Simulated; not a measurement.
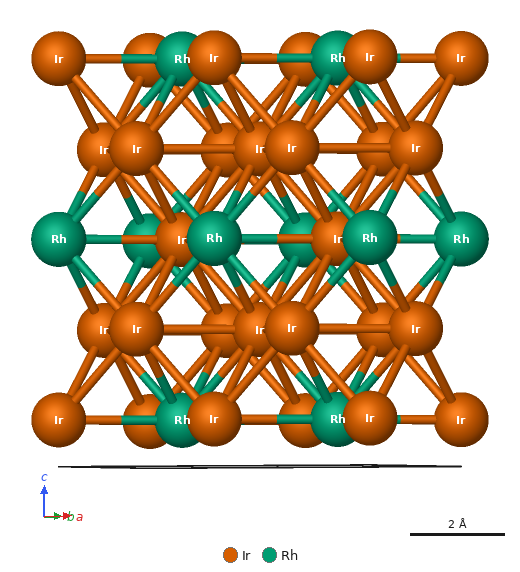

Starting structure of a slab of composition Ir7Rh3 (cut from the I4/mmm phase). A ball-and-stick model of the 2 × 1 repeat of the cell, outlined in the plane, without the vacuum, seen from a free direction.

Case: (0 0 1) slab, atoms relaxed. The slab is the (0 0 1) face of Ir3Rh.

Method: DFT PBE, scalar-relativistic, plane waves, PAW.

Input
```yaml
crystal:
  lattice:
    - [3.856819058, 0.0, 0.0]
    - [0.0, 3.856819058, 0.0]
    - [0.0, 0.0, 22.7245192879]
  atoms:
    - { symbol: Ir, position: [0.0, 0.0, 0.3300399848] }
    - { symbol: Rh, position: [0.5, 0.5, 0.3300399848] }
    - { symbol: Ir, position: [0.0, 0.5, 0.4150199924] }
    - { symbol: Ir, position: [0.5, 0.0, 0.4150199924] }
    - { symbol: Ir, position: [0.5, 0.5, 0.5] }
    - { symbol: Rh, position: [0.0, 0.0, 0.5] }
    - { symbol: Ir, position: [0.5, 0.0, 0.5849800076] }
    - { symbol: Ir, position: [0.0, 0.5, 0.5849800076] }
    - { symbol: Ir, position: [0.0, 0.0, 0.6699600152] }
    - { symbol: Rh, position: [0.5, 0.5, 0.6699600152] }
basis:
  ecutwfc: 420
kpoints:
  mp_grid: { grid: [9, 9, 1] }
hamiltonian:
  xc: pbe
scf:
  occupations: { method: gaussian, width: 0.1 }
output:
  forces: true
  eigenvalues: true
  write_density: true
  write_potential: true
  elf: true
  volumetric_format: npy
relax:
  adjacent_minimum: "off"
  f_tol: 0.02
  max_steps: 60
efield:
  axis: 3
  dipole_correction: true
  ramp_width: 0.04
```

Run as
```bash
dft run input.yaml --threads 1 --pin off --max-ram 3072MiB --backend cpu --events-out ev --progress --plain --runs-dir out
```

### What does the optimiser find from here?

The energy falls by 0.294 eV per cell of the calculation in 4 accepted moves (5 points after the start). Largest force component: 1.6 eV/Å at the start, 0.014 eV/Å at the end. 1 step only repeated the SCF at the same geometry. The largest moves relative to the layer's centre, 0.12 Å, are those of Ir1 and Ir9. Ir1 goes along the normal (+c). By element the largest moves are Ir 0.12 Å, Rh 0.06 Å. The lattice vectors keep their values. Among the contacts that change: Ir1–Ir3 2.729 → 2.631 Å, Ir7–Rh10 2.729 → 2.671 Å, Ir3–Rh6 2.729 → 2.745 Å, Ir3–Ir5 2.729 → 2.745 Å. The run took about 4 core-minutes on a shared host.

After the run, drawn alike:

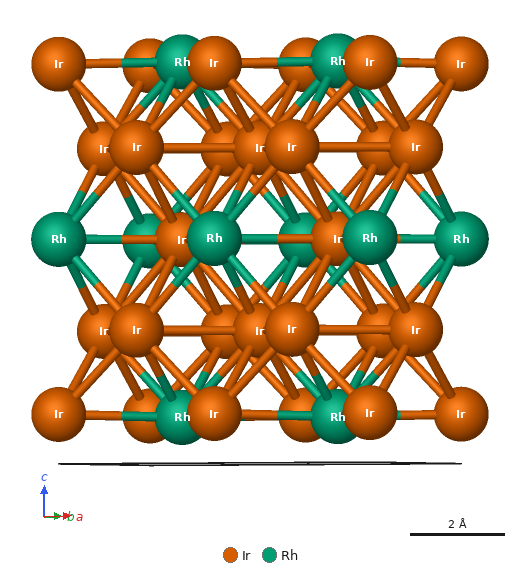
